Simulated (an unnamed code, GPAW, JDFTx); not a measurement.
Misses of the computed equilibrium volume against measured values for 8 crystals, in order of the measured value (5.91 to 22.58 Å³/atom). Calculated with the unnamed code, GPAW, JDFTx for static lattices; spin-orbit coupling is off unless named.

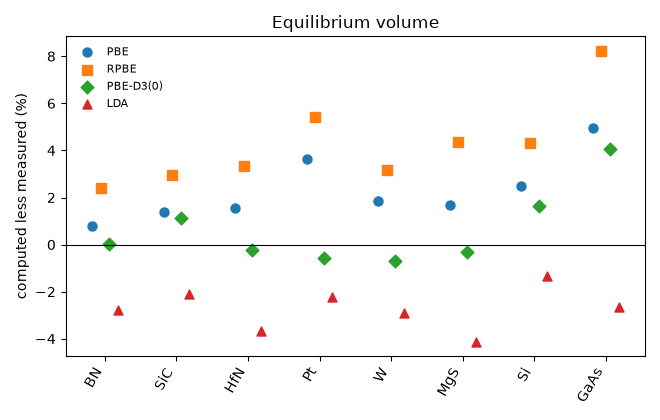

### Read the plot: how do the levels err?

PBE-D3(0) lies closest. Mean absolute errors: PBE-D3(0) 1.1, PBE 2.3, LDA 2.7, RPBE 4.3 %; mean signed errors: PBE +2.3, RPBE +4.3, PBE-D3(0) +0.6, LDA -2.7. The worst miss is RPBE on GaAs (+8.2). Measured values are compiled from printed reference works.
